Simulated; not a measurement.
# Run report: TaN, single-point calculation

System: TaN (P6₃mc, 4 atoms in the cell).
Method: DFT PBE, scalar-relativistic, plane waves, PAW, no spin polarisation.

The structure derives from an entry of the Crystallography Open Database. Figures and captions count atoms from 1; the log counts them from 0 in places.

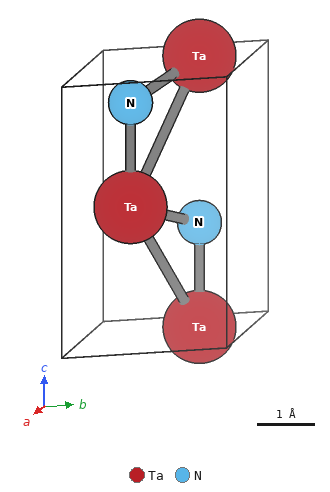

Figure 1. The structure as given in the input (ball-and-stick view of the cell of the calculation, seen slightly off an axis).

Input
```yaml
crystal:
  lattice:
    - [3.0500010905, 0.0, 0.0]
    - [-1.5250005453, 2.641378426, 0.0]
    - [0.0, 0.0, 4.94]
  atoms:
    - { symbol: Ta, position: [0.3333333333, 0.6666666667, 0.0] }
    - { symbol: Ta, position: [0.6666666667, 0.3333333333, 0.5] }
    - { symbol: "N", position: [0.3333333333, 0.6666666667, 0.385] }
    - { symbol: "N", position: [0.6666666667, 0.3333333333, 0.885] }
basis:
  ecutwfc: 420
kpoints:
  mp_grid: { grid: [6, 6, 4] }
hamiltonian:
  xc: pbe
scf:
  occupations: { method: gaussian, width: 0.1 }
output:
  forces: true
  stress: true
  eigenvalues: true
```

Machine: 1 thread of Intel Xeon @ 2.50GHz (Skylake/Cascade Lake), 192 GiB of memory available, shared host.

Run as:
```bash
dft run input.yaml --threads 1 --pin off --max-ram 2560MiB --backend cpu --events-out ev --progress --plain --runs-dir out
```

Output
```
Engine: dft, x86_64-unknown-linux-gnu
Pseudopotentials: kind: paw
Pseudopotential: Ta, paw, valence charge 13, recommended cutoff 420 eV (normal), Ta.paw
Pseudopotential: N, paw, valence charge 5, recommended cutoff 420 eV (normal), N.paw
Functional definition: PBE
  parameter kappa = 0.804
  parameter beta = 0.06672455060314922
  exchange = pbe_x(kappa = kappa, mu = beta*pi^2/3)
  correlation = pbe_c(beta = beta)
Crystal: 4 atoms, lattice volume = 39.798 Å³
Basis set: ecut = 420 eV, 785 PW (Γ), exchange–correlation on 48×48×72 points (8 copies of the dense FFT grid, shifted against one another)
Bands: 22, of which v1, the nominal top of the filled ones, is band 18 counted from 1 (17 counted from 0)
Symmetry: 12 space group operations
Space group: P63mc (ITA 186), of the structure as read, at distance tolerance 3.4e-5 Å
k-points: 21 of 144 (time reversal used)
Non-local potential: Ta, projectors of the file, l = 0: 3, l = 1: 2, l = 2: 2, l = 3: 1
Non-local potential: N, projectors of the file, l = 0: 2, l = 1: 2, l = 2: 1
PAW form: soft (Blöchl's): semilocal exchange-correlation on the pseudo side does not see the compensation charge
PAW one-centre angular grid: Ta, 590 points (default); XC on 64 Gauss nodes
PAW one-centre angular grid: N, 110 points (default); XC on 64 Gauss nodes
Initial density: superposition of atomic densities (neutral atoms: chi_scale 0, normalization atom), corrected by the library's trained network
Initial wavefunctions: pseudopotential atomic-orbital guess
Functional: x = pbe(κ = 0.804, μ = 0.2195149727645171), c = pbe(β = 0.06672455060314922)
SCF iter   1: F=—  HF=-20629.995034 eV  |F-HF|=—  |Δ(HF+E_count)|=         —  Δρ=2.40e-2  dr2=2.17e-1  ethr=1.77e-3  ⟨swp⟩=5.2  Hψ=2135  notcnv=0
preconditioner: auto → none  [insulator: Δε(μ)=0.300 eV  Ē_g=10.174 eV  σ=0.100 eV  W_gap=0.79  n_scr=10 (ndim 8)  ℏωp=26.3 eV  f_vac=0.000  D(μ)=1.51/eV (n_scr^D=10)  ε∞_Penn≈7.7]
SCF iter   2: F=—  HF=-20629.939144 eV  |F-HF|=—  |Δ(HF+E_count)|=   5.59e-2  Δρ=5.00e-3  dr2=4.62e-3  ethr=6.04e-4  ⟨swp⟩=2.0  Hψ=824  notcnv=0  defer=2
SCF iter   3: F=—  HF=-20629.938858 eV  |F-HF|=—  |Δ(HF+E_count)|=   2.86e-4  Δρ=1.95e-3  dr2=5.56e-4  ethr=1.28e-5  ⟨swp⟩=2.4  Hψ=620  notcnv=0  defer=2
SCF iter   4: F=—  HF=-20629.939000 eV  |F-HF|=—  |Δ(HF+E_count)|=   1.42e-4  Δρ=1.47e-4  dr2=4.02e-6  ethr=1.54e-6  ⟨swp⟩=2.1  Hψ=718  notcnv=0  defer=2
SCF iter   5: F=—  HF=-20629.939020 eV  |F-HF|=—  |Δ(HF+E_count)|=   1.98e-5  Δρ=3.39e-5  dr2=1.29e-7  ethr=1.12e-8  ⟨swp⟩=2.0  Hψ=772  notcnv=0  defer=2
SCF iter   6: F=-20629.939020 eV  HF=-20629.939020 eV  |F-HF|=1.24e-9  |Δ(HF+E_count)|=   9.19e-8  Δρ=3.65e-6  dr2=2.59e-9  ethr=2.78e-10  ⟨swp⟩=5.2  Hψ=1913  notcnv=0
SCF 1 converged in 6 iterations: F = -20629.939020 eV  dr2 = 2.59e-9
  greatest PAW one-centre occupation: 1.000 electrons in one spin orbital (limit 2), on the Ta atom at site 1 (counted from 0), in its partial waves of l = 0
SCF converged after 6 iterations
Free energy (F): -20629.939020 eV
Harris-Foulkes:  -20629.939020 eV  (|F-HF|=1.24e-9)
Internal energy: -20629.931384 eV  (E = F + TS)
E sigma→0 (E₀):  -20629.935202 eV
Entropy (-TS):   -0.007636 eV (-1.909 meV/atom)
Fermi energy:    22.635715 eV
--- Per-component energies (eV) ---
  E_band       = -46.760422
  E_kinetic    = 1044.063528
  E_local      = -1346.024139  (includes V_loc(G=0)·N_el)
  E_nonlocal   = 134.154350
  E_hartree    = 487.159636
  E_xc         = -569.390703
  E_vxc        = -577.115835  (∫ρ·V_xc dr)
  E_paw        = -17057.580722  (= ΣΔE_a)
  E_vpaw       = -276.158701  (= ΣTr[D̂ρ^β])
  E_aug_tail   = 0.000609  (compensation charges beyond the density's cutoff)
  E_ewald      = -3322.313943
  E_smearing   = -0.007636  (= −TS)
  E_closure    = 0.000000  (closes the sum)
  Σ components = -20629.939020   (vs F -20629.939020, Δ=0.00e0)
--- Forces (eV/Å), atoms counted from 1 ---
  atom   1  Ta    -0.00000000    -0.00000000     2.21988530
  atom   2  Ta     0.00000000     0.00000000     2.21988530
  atom   3  N     -0.00000000    -0.00000000    -2.21987859
  atom   4  N      0.00000000     0.00000000    -2.21987859
  max |Σ_I F_I| component: 1.34e-5 eV/Å
--- Stress (GPa, compression-positive) ---
      146.406435      -0.000000      -0.000000
        0.000000     146.406435      -0.000000
       -0.000000       0.000000     120.384005
  P = ⅓ Tr σ = 137.7323 GPa (1377.323 kbar)
--- Band table (eV; the first three rows and the last of 21) ---
  k-point 0: bands = ["-45.5844", "-45.4881", "-13.3810", "-12.2650", "-12.2650", "-12.0735", "-12.0735", "-12.0210", "3.4508", "5.0397", "13.8886", "13.8886", "14.2205", "14.8490", "14.8490", "15.1581", "21.9088", "21.9088", "22.3520", "24.8501", "25.4018", "25.4018"]
  k-point 1: bands = ["-45.5704", "-45.5023", "-13.2007", "-12.2423", "-12.2373", "-12.2373", "-12.1019", "-12.1019", "3.8120", "4.9492", "13.8486", "13.9818", "13.9818", "14.4372", "14.6545", "14.6545", "22.4866", "22.4866", "23.1475", "25.2225", "25.2225", "25.3100"]
  k-point 2: bands = ["-45.5365", "-45.5365", "-12.7417", "-12.7417", "-12.1699", "-12.1699", "-12.1699", "-12.1699", "4.5214", "4.5214", "13.6498", "13.6498", "14.2693", "14.2693", "14.2693", "14.2693", "23.9393", "23.9393", "23.9393", "23.9393", "24.5563", "24.5563"]
  k-point 20: bands = ["-45.4671", "-45.4671", "-13.3028", "-13.3028", "-12.7741", "-12.7741", "-12.2993", "-12.2993", "6.0806", "6.0806", "13.9313", "13.9313", "15.0623", "15.0623", "16.5659", "16.5659", "20.7267", "20.7267", "24.6968", "24.6968", "25.7187", "25.7187"]
```

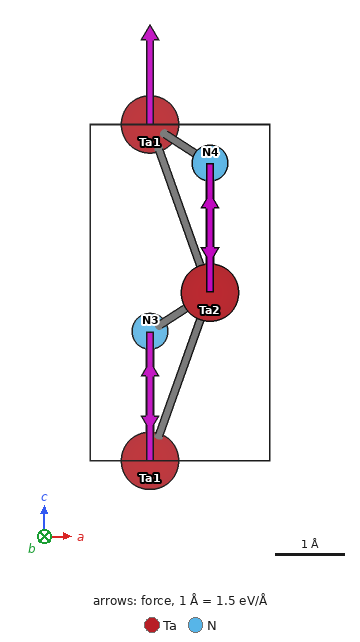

Figure 2. Forces on the atoms as pink arrows (ball-and-stick view of the cell of the calculation, along the b axis; atoms are numbered from 1 in the order of the input). The largest act on Ta1, Ta2 (2.22 eV/Å); N3, N4 (2.22 eV/Å). The geometry is not a stationary point of this energy.

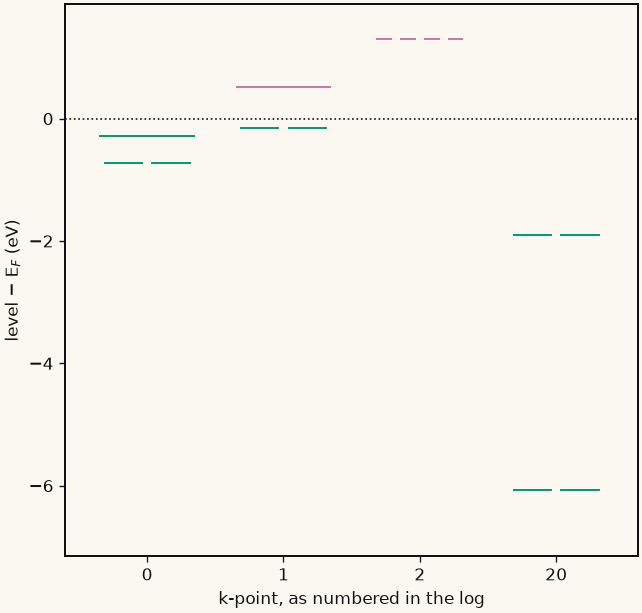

Figure 3. Kohn–Sham levels near the Fermi level (dotted) at the few k-points that the log prints; levels within 0.02 eV of each other stand side by side. The system is metallic on the full mesh.

Key numbers

| quantity | value |
| --- | --- |
| outcome | converged |
| space group (tolerance 0.01 Å) | P6₃mc (186) |
| electrons treated | 36 |
| free energy | −20629.9390 eV |
| Fermi energy | 22.636 eV |
| gap on the k-point mesh | none (metallic) |
| pressure | 137.73 GPa |
| largest force (length of the vector) | 2.220 eV/Å |
| wall time | 2.8 s |
| peak memory | 0.36 GiB |

Notes

Spin–orbit coupling is left out, which matters for Ta. The cell is under a pressure of 138 GPa at this level, so it is not at its volume of zero pressure.
